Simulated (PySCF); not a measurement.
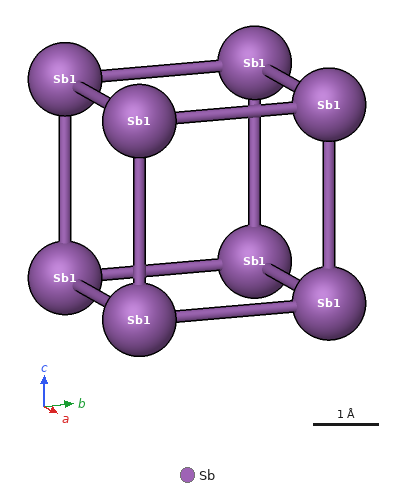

*The input geometry (ball-and-stick view of the cell of the calculation, seen slightly off an axis; atoms are numbered from 1 in the order of the input). An atom can appear more than once, as a periodic image.*

Run report: Sb, band-structure run

- system: Sb (Pm-3m, 1 atom in the cell)
- method: Kohn-Sham DFT of a periodic cell in Gaussian orbitals, r2SCAN, DZVP-MOLOPT-SR/GTH-PBE, no spin polarisation (PySCF 2.14.0)

The structure derives from an entry of the Crystallography Open Database. It belongs to a series of runs on one base structure; here: functional = r2SCAN.

## The program's output
```
UserWarning: Electron number 5 and spin 0 are not consistent in cell

  warnings.warn('Electron number %d and spin %d are not consistent '
Discarded 0 diffused primitive functions, 0 contracted functions
time reversal: False
k-points in IBZ                         weights
  0:  0.000000,  0.000000,  0.000000    1/512
  1:  0.500000,  0.000000,  0.000000    3/512
  2:  0.500000,  0.500000,  0.000000    3/512
  3:  0.500000,  0.500000,  0.500000    1/512
  4:  0.625000,  0.000000,  0.000000    6/512
  5:  0.625000,  0.500000,  0.000000    12/512
  6:  0.625000,  0.500000,  0.500000    6/512
  7:  0.625000,  0.625000,  0.000000    12/512
  8:  0.625000,  0.625000,  0.500000    12/512
  9:  0.625000,  0.625000,  0.625000    8/512
 10:  0.750000,  0.000000,  0.000000    6/512
 11:  0.750000,  0.500000,  0.000000    12/512
 12:  0.750000,  0.500000,  0.500000    6/512
 13:  0.750000,  0.625000,  0.000000    24/512
 14:  0.750000,  0.625000,  0.500000    24/512
 15:  0.750000,  0.625000,  0.625000    24/512
 16:  0.750000,  0.750000,  0.000000    12/512
 17:  0.750000,  0.750000,  0.500000    12/512
 18:  0.750000,  0.750000,  0.625000    24/512
 19:  0.750000,  0.750000,  0.750000    8/512
 20:  0.875000,  0.000000,  0.000000    6/512
 21:  0.875000,  0.500000,  0.000000    12/512
 22:  0.875000,  0.500000,  0.500000    6/512
 23:  0.875000,  0.625000,  0.000000    24/512
 24:  0.875000,  0.625000,  0.500000    24/512
 25:  0.875000,  0.625000,  0.625000    24/512
 26:  0.875000,  0.750000,  0.000000    24/512
 27:  0.875000,  0.750000,  0.500000    24/512
 28:  0.875000,  0.750000,  0.625000    48/512
 29:  0.875000,  0.750000,  0.750000    24/512
 30:  0.875000,  0.875000,  0.000000    12/512
 31:  0.875000,  0.875000,  0.500000    12/512
 32:  0.875000,  0.875000,  0.625000    24/512
 33:  0.875000,  0.875000,  0.750000    24/512
 34:  0.875000,  0.875000,  0.875000    8/512

******** <class 'pyscf.pbc.scf.smearing.SmearingKsymAdaptedKRKS'> ********
method = SmearingKsymAdaptedKRKS
initial guess = minao
damping factor = 0
level_shift factor = 0
DIIS = <class 'pyscf.scf.diis.CDIIS'>
diis_start_cycle = 1
diis_space = 8
diis_damp = 0
SCF conv_tol = 1e-07
SCF conv_tol_grad = None
SCF max_cycles = 60
direct_scf = True
direct_scf_tol = 1e-13

******** PBC SCF flags ********
N kpts (BZ) = 512
N kpts (IBZ) = 35
Exchange divergence treatment (exxdiv) = ewald
    madelung (= occupied orbital energy shift) = 0.059392134760363924
    Total energy shift due to Ewald probe charge = -1/2 * Nelec*madelung = -0.148480336901
DF object = <pyscf.pbc.df.fft.FFTDF object>
XC functionals = r2scan
small_rho_cutoff = 0
Uniform grid, mesh = [21 21 21]
Set gradient conv threshold to 0.000316228
nelec by numeric integration = 5.000000000000007
init E= -5.42118153152685
    sigma = 0.00183747  Optimized mu = 0.235021026035  entropy = 0.144144804314
nelec by numeric integration = 5.000000000014045
    Total E(T) = -5.52301876663501  Free energy = -5.5232836283886  E0 = -5.5231511975118
cycle= 1 E= -5.52301876663501  delta_E= -0.102  |g|= 0.0955  |ddm|= 11.3
    sigma = 0.00183747  Optimized mu = 0.219724992689  entropy = 0.144511354322
nelec by numeric integration = 5.000000000013955
    Total E(T) = -5.52328999533497  Free energy = -5.5235555306132  E0 = -5.52342276297408
cycle= 2 E= -5.52328999533497  delta_E= -0.000271  |g|= 0.00875  |ddm|= 0.978
    sigma = 0.00183747  Optimized mu = 0.220867332497  entropy = 0.144547750802
nelec by numeric integration = 5.000000000013959
    Total E(T) = -5.52329254580662  Free energy = -5.52355814796229  E0 = -5.52342534688446
cycle= 3 E= -5.52329254580662  delta_E= -2.55e-06  |g|= 0.00035  |ddm|= 0.0842
    sigma = 0.00183747  Optimized mu = 0.220830398083  entropy = 0.144548123371
nelec by numeric integration = 5.000000000013955
    Total E(T) = -5.52329254808167  Free energy = -5.52355815092192  E0 = -5.52342534950179
cycle= 4 E= -5.52329254808167  delta_E= -2.28e-09  |g|= 2.23e-06  |ddm|= 0.00302
    sigma = 0.00183747  Optimized mu = 0.220830214616  entropy = 0.144548052851
nelec by numeric integration = 5.000000000013957
    Total E(T) = -5.52329254821131  Free energy = -5.52355815092198  E0 = -5.52342534956664
Extra cycle  E= -5.52329254821131  delta_E= -1.3e-10  |g|= 7.45e-08  |ddm|= 1.94e-05
converged SCF energy = -5.52329254821131
levels (eV)
k  0.0000  0.0000  0.0000   -6.483 9.463 9.463 9.463 13.887 13.887 26.755 28.572
k  0.5000  0.0000  0.0000   -4.155 0.555 11.390 11.390 15.744 19.425 19.425 20.820
k  0.5000  0.5000  0.0000   -1.657 2.555 2.555 10.196 13.298 20.607 21.325 21.325
k  0.5000  0.5000  0.5000   1.164 4.448 4.448 4.448 12.068 12.068 12.068 36.749
k  0.6250  0.0000  0.0000   -4.716 1.651 11.001 11.001 15.442 19.230 20.367 20.367
k  0.6250  0.5000  0.0000   -2.292 2.129 3.722 11.055 12.919 19.796 21.016 22.295
k  0.6250  0.5000  0.5000   0.375 4.060 4.060 5.766 11.771 12.995 12.995 33.326
k  0.6250  0.6250  0.0000   -2.893 3.103 3.439 11.930 12.535 19.239 21.927 21.989
k  0.6250  0.6250  0.5000   -0.333 3.660 5.004 5.648 12.596 12.726 13.951 32.085
k  0.6250  0.6250  0.6250   -0.990 4.613 4.613 5.424 13.544 13.607 13.607 31.752
k  0.7500  0.0000  0.0000   -5.627 4.127 10.258 10.258 14.757 17.453 21.821 22.805
k  0.7500  0.5000  0.0000   -3.269 1.353 6.254 12.186 13.365 18.361 20.315 24.776
k  0.7500  0.5000  0.5000   -0.709 3.330 3.330 8.395 11.086 15.421 15.421 27.747
k  0.7500  0.6250  0.0000   -3.842 2.456 5.799 11.796 14.137 18.177 21.232 24.414
k  0.7500  0.6250  0.5000   -1.366 2.913 4.498 7.975 11.930 15.065 16.397 27.130
k  0.7500  0.6250  0.6250   -1.985 3.879 4.238 7.526 12.812 15.984 16.014 26.591
k  0.7500  0.7500  0.0000   -4.763 4.721 5.201 11.053 15.541 18.130 23.314 23.368
k  0.7500  0.7500  0.5000   -2.361 2.147 6.648 7.572 13.874 14.729 18.810 25.120
k  0.7500  0.7500  0.6250   -2.949 3.254 6.249 7.055 14.882 15.472 18.364 24.846
k  0.7500  0.7500  0.7500   -3.886 5.502 5.502 6.403 16.959 17.737 17.737 24.173
k  0.8750  0.0000  0.0000   -6.268 7.201 9.675 9.675 14.131 15.807 20.197 26.080
k  0.8750  0.5000  0.0000   -3.937 0.765 9.308 11.603 16.566 17.034 19.675 22.178
k  0.8750  0.5000  0.5000   -1.419 2.761 2.761 10.448 11.420 18.784 18.784 22.931
k  0.8750  0.6250  0.0000   -4.499 1.863 8.857 11.213 16.286 17.694 20.606 21.168
k  0.8750  0.6250  0.5000   -2.058 2.336 3.928 10.991 11.298 18.434 19.685 22.347
k  0.8750  0.6250  0.6250   -2.663 3.309 3.651 10.533 12.171 19.231 19.347 21.870
k  0.8750  0.7500  0.0000   -5.409 4.337 8.047 10.470 15.689 18.313 20.761 23.022
k  0.8750  0.7500  0.5000   -3.038 1.562 6.450 10.208 13.582 17.748 20.734 22.220
k  0.8750  0.7500  0.6250   -3.615 2.666 6.000 9.737 14.442 18.512 20.434 21.791
k  0.8750  0.7500  0.7500   -4.540 4.927 5.408 8.914 16.494 19.675 20.551 21.112
k  0.8750  0.8750  0.0000   -6.051 7.262 7.585 9.887 15.046 17.353 19.115 25.413
k  0.8750  0.8750  0.5000   -3.709 0.975 9.222 9.871 16.263 17.700 19.079 21.967
k  0.8750  0.8750  0.6250   -4.275 2.074 8.815 9.363 17.004 18.218 19.060 21.484
k  0.8750  0.8750  0.7500   -5.188 4.547 8.056 8.492 18.004 18.151 20.733 21.162
k  0.8750  0.8750  0.8750   -5.832 7.472 7.472 7.998 17.585 17.585 18.635 24.020
Mulliken charges [0.]
nelec by numeric integration = 5.000000000013959
k  0.0000  0.0000  0.0000     -6.483    9.463    9.463    9.463   13.887   13.887   26.755   28.572   28.572
k  0.0000  0.1250  0.0000     -6.268    7.201    9.675    9.675   14.131   15.807   20.197   26.080   26.080
k  0.0000  0.2500  0.0000     -5.627    4.127   10.258   10.258   14.757   17.453   21.821   22.805   22.805
k  0.0000  0.3750  0.0000     -4.716    1.651   11.001   11.001   15.442   19.230   20.367   20.367   23.220
k  0.0000  0.5000  0.0000     -4.155    0.555   11.390   11.390   15.744   19.425   19.425   20.820   22.762
k  0.1250  0.5000  0.0000     -3.937    0.765    9.308   11.603   16.566   17.034   19.675   22.178   23.144
k  0.2500  0.5000  0.0000     -3.269    1.353    6.254   12.186   13.365   18.361   20.315   24.776   25.168
k  0.3750  0.5000  0.0000     -2.292    2.129    3.722   11.055   12.919   19.796   21.016   22.295   26.731
k  0.5000  0.5000  0.0000     -1.657    2.555    2.555   10.196   13.298   20.607   21.325   21.325   27.695
k  0.4286  0.4286  0.0000     -2.139    2.734    2.894   10.773   13.027   20.054   21.541   21.546   27.233
k  0.3571  0.3571  0.0000     -3.170    3.270    3.651   12.336   12.431   18.962   22.082   22.194   26.183
k  0.2857  0.2857  0.0000     -4.265    4.154    4.631   11.477   14.695   18.097   22.861   23.290   24.753
k  0.2143  0.2143  0.0000     -5.209    5.365    5.826   10.660   15.742   18.688   21.488   23.565   23.966
k  0.1429  0.1429  0.0000     -5.917    6.857    7.218   10.013   15.229   18.120   19.147   24.757   25.449
k  0.0714  0.0714  0.0000     -6.346    8.480    8.660    9.603   14.429   15.305   19.924   27.257   27.348
k  0.0000  0.0000  0.0000     -6.483    9.463    9.463    9.463   13.887   13.887   26.755   28.572   28.572
k  0.0556  0.0556  0.0556     -6.359    8.853    8.853    9.052   14.855   14.855   19.897   27.427   27.427
k  0.1111  0.1111  0.1111     -5.971    7.747    7.747    8.216   16.968   16.968   18.641   24.771   24.771
k  0.1667  0.1667  0.1667     -5.318    6.700    6.700    7.379   18.585   19.573   19.573   21.782   21.782
k  0.2222  0.2222  0.2222     -4.419    5.846    5.846    6.686   17.703   18.959   18.959   22.594   22.594
k  0.2778  0.2778  0.2778     -3.302    5.215    5.215    6.158   16.145   16.621   16.621   25.812   25.812
k  0.3333  0.3333  0.3333     -2.014    4.800    4.800    5.740   14.558   14.725   14.725   29.203   29.203
k  0.3889  0.3889  0.3889     -0.651    4.571    4.571    5.307   13.253   13.296   13.296   32.577   32.577
k  0.4444  0.4444  0.4444      0.581    4.472    4.472    4.776   12.381   12.385   12.385   35.468   35.468
k  0.5000  0.5000  0.5000      1.164    4.448    4.448    4.448   12.068   12.068   12.068   36.749   36.749
k  0.4375  0.5000  0.4375      0.675    4.231    4.587    4.846   12.221   12.232   12.551   35.247   36.079
k  0.3750  0.5000  0.3750     -0.333    3.660    5.004    5.648   12.596   12.726   13.951   32.085   34.052
k  0.3125  0.5000  0.3125     -1.402    2.910    5.695    6.562   13.128   13.561   16.112   28.566   31.003
k  0.2500  0.5000  0.2500     -2.361    2.147    6.648    7.572   13.874   14.729   18.810   25.120   27.873
k  0.1875  0.5000  0.1875     -3.140    1.481    7.842    8.691   14.907   16.172   21.560   21.917   25.504
k  0.1250  0.5000  0.1250     -3.709    0.975    9.222    9.871   16.263   17.700   19.079   21.967   25.327
k  0.0625  0.5000  0.0625     -4.050    0.661   10.624   10.921   16.801   17.935   18.938   21.551   22.658
k  0.0000  0.5000  0.0000     -4.155    0.555   11.390   11.390   15.744   19.425   19.425   20.820   22.762
k  0.5000  0.5000  0.0000     -1.657    2.555    2.555   10.196   13.298   20.607   21.325   21.325   27.695
k  0.5000  0.5000  0.0833     -1.552    2.648    2.648   10.310   12.338   19.946   19.946   21.717   29.523
k  0.5000  0.5000  0.1667     -1.233    2.916    2.916   10.415   10.630   17.601   17.601   24.387   33.187
k  0.5000  0.5000  0.2500     -0.709    3.330    3.330    8.395   11.086   15.421   15.421   27.747   35.886
k  0.5000  0.5000  0.3333     -0.012    3.822    3.822    6.560   11.565   13.666   13.666   31.465   36.307
k  0.5000  0.5000  0.4167      0.749    4.262    4.262    5.099   11.931   12.490   12.490   35.014   36.628
k  0.5000  0.5000  0.5000      1.164    4.448    4.448    4.448   12.068   12.068   12.068   36.749   36.749
```

This output came from the following input.

## Input file
```python
import json
import numpy as np
from pyscf.pbc import gto, scf, dft, df

cell = gto.Cell()
cell.basis = 'DZVP-MOLOPT-SR-GTH-q5'
cell.pseudo = 'GTH-PBE-q5'
cell.fromfile('POSCAR', format='poscar')
cell.ke_cutoff = 50  # hartree
cell.exp_to_discard = 0.02
cell.precision = 1e-08
cell.space_group_symmetry = True
cell.symmorphic = False
cell.max_memory = 5880  # MB
cell.verbose = 4
cell.build()

res = {}
kpts = cell.make_kpts([8, 8, 8], space_group_symmetry=True, time_reversal_symmetry=True)
cell.space_group_symmetry = False  # the mesh holds the operations; no search on the supercells of the integral code
mf = dft.KRKS(cell, kpts, xc='r2scan')
mf = mf.multigrid_numint()
mf = mf.smearing(sigma=0.00183747, method='fermi')  # hartree
mf.conv_tol = 1e-07
mf.max_cycle = 60

mf.kernel()
res.update(converged=bool(mf.converged), e_tot=mf.e_tot, nelec=cell.nelectron, nao=cell.nao, mesh=list(map(int, cell.mesh)), a=cell.lattice_vectors().tolist(), coords=cell.atom_coords().tolist(),
           mo_energy=[np.real(x).tolist() for x in mf.mo_energy], mo_occ=[np.real(x).tolist() for x in mf.mo_occ])
res.update(e_free=mf.e_free, e_zero=mf.e_zero)
res.update(kpts=kpts.kpts_scaled_ibz.tolist(), weights=kpts.weights_ibz.tolist())
res['parts'] = {k: float(np.real(v)) for k, v in mf.scf_summary.items() if np.isscalar(v)}
json.dump(res, open('results.json', 'w'))
if not mf.converged:
    raise SystemExit('SCF not converged')

print('levels (eV)')
for i, kp in enumerate(res['kpts'][:40]):
    print('k %7.4f %7.4f %7.4f  ' % tuple(kp), ' '.join('%.3f' % (x * 27.211386) for x in res['mo_energy'][i][:8]))

mf = mf.to_khf()  # unfold to the whole mesh
kpts = mf.kpts
# Mulliken populations
dm, s = np.asarray(mf.make_rdm1()), np.asarray(mf.get_ovlp())
sites = cell.aoslice_by_atom()[:, 2:]
tot = np.einsum('kij,kji->i', dm, s).real / len(kpts)
res['mulliken'] = [cell.atom_charge(i) - tot[a0:a1].sum() for i, (a0, a1) in enumerate(sites)]
print('Mulliken charges', np.round(res['mulliken'], 5))

scaled = np.array([[0.0, 0.0, 0.0], [0.0, 0.125, 0.0], [0.0, 0.25, 0.0], [0.0, 0.375, 0.0], [0.0, 0.5, 0.0], [0.125, 0.5, 0.0], [0.25, 0.5, 0.0], [0.375, 0.5, 0.0], [0.5, 0.5, 0.0], [0.428571, 0.428571, 0.0], [0.357143, 0.357143, 0.0], [0.285714, 0.285714, 0.0], [0.214286, 0.214286, 0.0], [0.142857, 0.142857, 0.0], [0.071429, 0.071429, 0.0], [0.0, 0.0, 0.0], [0.055556, 0.055556, 0.055556], [0.111111, 0.111111, 0.111111], [0.166667, 0.166667, 0.166667], [0.222222, 0.222222, 0.222222], [0.277778, 0.277778, 0.277778], [0.333333, 0.333333, 0.333333], [0.388889, 0.388889, 0.388889], [0.444444, 0.444444, 0.444444], [0.5, 0.5, 0.5], [0.4375, 0.5, 0.4375], [0.375, 0.5, 0.375], [0.3125, 0.5, 0.3125], [0.25, 0.5, 0.25], [0.1875, 0.5, 0.1875], [0.125, 0.5, 0.125], [0.0625, 0.5, 0.0625], [0.0, 0.5, 0.0], [0.5, 0.5, 0.0], [0.5, 0.5, 0.083333], [0.5, 0.5, 0.166667], [0.5, 0.5, 0.25], [0.5, 0.5, 0.333333], [0.5, 0.5, 0.416667], [0.5, 0.5, 0.5]])  # GXMGRX,MR
e_kn = mf.get_bands(cell.get_abs_kpts(scaled))[0]
res.update(band_k=np.asarray(scaled).tolist(), bands=np.asarray(e_kn).real.tolist())
for kp, e in zip(scaled, np.asarray(e_kn).real):
    print('k %7.4f %7.4f %7.4f  ' % tuple(kp), ' '.join('%8.3f' % (x * 27.211386) for x in e[:9]))
res['done'] = True
json.dump(res, open('results.json', 'w'))
```

## File POSCAR
```
Sb
1.0
    3.1600000000      0.0000000000      0.0000000000
    0.0000000000      3.1600000000      0.0000000000
    0.0000000000      0.0000000000      3.1600000000
Sb
1
Direct
    0.0000000000      0.0000000000      0.0000000000
```

Launched with:
```bash
OMP_NUM_THREADS=4 python -u run.py > log
```

## Key numbers

- outcome: converged
- space group (tolerance 0.01 Å): Pm-3m (221)
- electrons treated: 5
- free energy: −150.3037 eV
- total energy: −150.2964 eV
- Fermi energy: 6.009 eV
- gap on the k-point mesh: none (metallic)
- hardware: 4 threads of Intel Xeon @ 2.50GHz (Skylake/Cascade Lake), 189 GiB of memory available, shared host
- wall time: 13 min (CPU time 51 min)
- peak memory: 5 GiB
